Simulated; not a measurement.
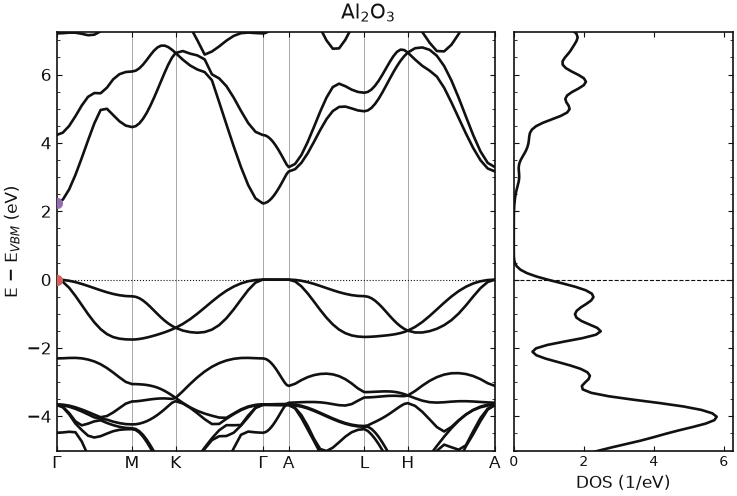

Describe the figure.

Band structure and density of states of Al2O3, space group P-3m1 (No. 164), 5 atoms in the cell (a = 3.017 Å, c = 7.575 Å (hexagonal axes)). Level of theory: LDA, all-electron LAPW, no spin polarisation, no spin-orbit coupling, 10×10×4 k mesh. Energies are counted from the top of the valence band. The path runs straight from each named point to the next. The DOS curve is built from the levels of the k mesh with Gaussians 0.55 eV wide, which also blur the band edges; ripples of that width can come from the mesh.

A semiconductor. The gap along this path is 2.23 eV and direct: both edges lie at Γ. Two bands meet at the valence-band top at Γ: it is doubly degenerate (spin aside). The top valence band spans 1.5 eV and the lowest conduction band 4.4 eV. The direct gaps are 8.13 eV at H, 2.23 eV at Γ and 5.41 eV at L.

LDA, GGA and most meta-GGA functionals understate gaps. The cell is at −8 GPa in this functional. The usual form of Al2O3 is corundum.

The LDA band structure behind this (5 atoms in its input) needed 28 s (wall time) on 4 threads of Intel Xeon at 2.5 GHz (Skylake/Cascade Lake), with a peak memory of 0.57 GiB. The host was shared, and the program was a development build.
